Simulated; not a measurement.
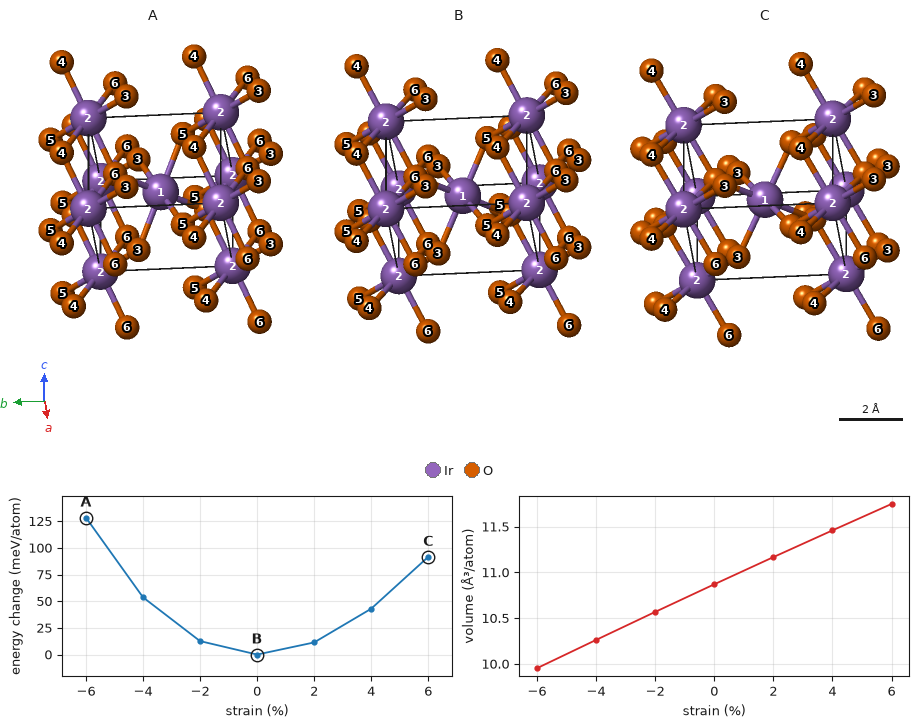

Members of a series of calculations on solid IrO2 (set up in P4_2/mnm), marked on the first curve. A ball-and-stick model of the cell of the calculation, seen from a free direction.

Method: DFT PBE, scalar-relativistic, plane waves, PAW. Set-up: plane-wave cutoff 420 eV; k-point mesh 8 × 8 × 12; occupations gaussian; smearing width 0.1 eV; no spin polarisation.

Q: Describe the series.

A: Biaxial strain in the a–b plane, c and atoms relaxed. A (strain −6.0 %): energy change 128 meV/atom, volume 9.95 Å³ per atom. B (strain 0.0 %): energy change 0.0 meV/atom, volume 10.87 Å³ per atom. C (strain 6.0 %): energy change 91.5 meV/atom, volume 11.75 Å³ per atom. The rest compares A with C. The volume changes by +18.0 %, with a = b 4.257 → 4.801 Å (+12.8 %), c 3.295 → 3.059 Å (−7.2 %). Among the bonded contacts that change: Ir–O 1.897 → 2.058 Å, Ir–O 1.988 → 2.031 Å.

Wall times with 6 atoms in the input, where recorded: PBE single point, 10 s; PBE cell relaxation (6 runs), 75 s to 1.8 min each. They ran on one thread of Arm Neoverse V2. This isn't a like-for-like benchmark. The hosts were shared with other jobs. The program was a development build.
